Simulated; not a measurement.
The calculation's input:

```
crystal:
  lattice:
    - [3.3301020821, 0.0, 0.0]
    - [-1.665051041, 2.8839530003, 0.0]
    - [0.0, 0.0, 5.0908558972]
  atoms:
    - { symbol: Fe, position: [0.0, 0.0, 0.0] }
    - { symbol: Fe, position: [0.0, 0.0, 0.5] }
    - { symbol: S, position: [0.3333333333, 0.6666666667, 0.25] }
    - { symbol: S, position: [0.6666666667, 0.3333333333, 0.75] }
basis:
  ecutwfc: 420
kpoints:
  mp_grid: { grid: [15, 15, 8] }
hamiltonian:
  xc: pbe
scf:
  occupations: { method: gaussian, width: 0.1 }
output:
  forces: true
  stress: true
  eigenvalues: true
  write_density: true
  write_potential: true
  elf: true
  volumetric_format: npy
relax:
  adjacent_minimum: "off"
  f_tol: 0.005
  max_steps: 80
  cell: { stress_tol: 0.05 }
```

Launched as:

```sh
dft run input.yaml --threads 1 --pin off --max-ram 2560MiB --backend cpu --events-out ev --progress --plain --runs-dir out
```

Below, planes, directions and counts refer to the conventional cell (a = 3.33 Å, b = 3.33 Å, c = 5.09 Å, α = 90.00°, β = 90.00°, γ = 120.00°).

The fields are those of the relaxed geometry.

Space group P6₃/mmc; computed without spin polarisation.

These are results of DFT PBE, scalar-relativistic, plane waves, PAW, not measurements.

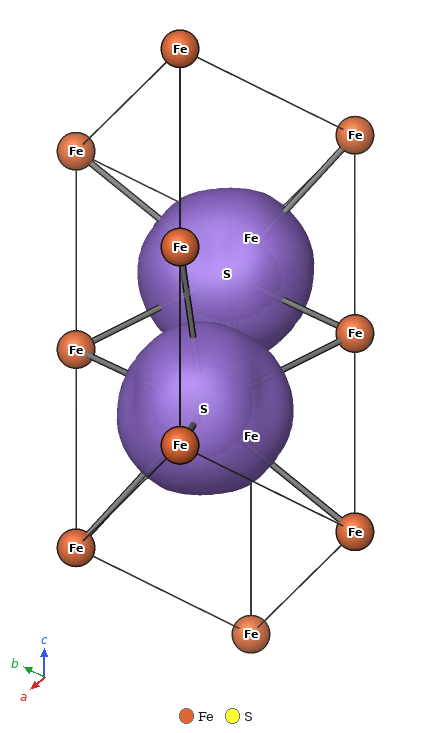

FeS. Isosurface of the electron localisation function at 0.7 (purple), seen at an oblique angle. Only the valence region is drawn (cores and ρ < 0.01 e/Å³ removed). Sticks mark near contacts.

Core electrons are frozen (PAW), and the valence fields are smoothed inside the atomic spheres.

Question: What do the ELF domains correspond to?

Answer: The surface consists of two regions wrapped around S (the valence shell of each), counted in one cell of 4 atoms. Regions shared between cells count once. Along the contacts the grid gives the following. Fe–S (2.31 Å): the ELF peaks at about 0.85 in the valence shell of S, 0.8 Å from its nucleus, and is about 0.45 at the midpoint.

Time and hardware: the PBE cell relaxation behind this (4 atoms in its input) took 20 s of wall time on one thread of Arm Neoverse V2. The host was shared, so the time is rough. The program was a development build.
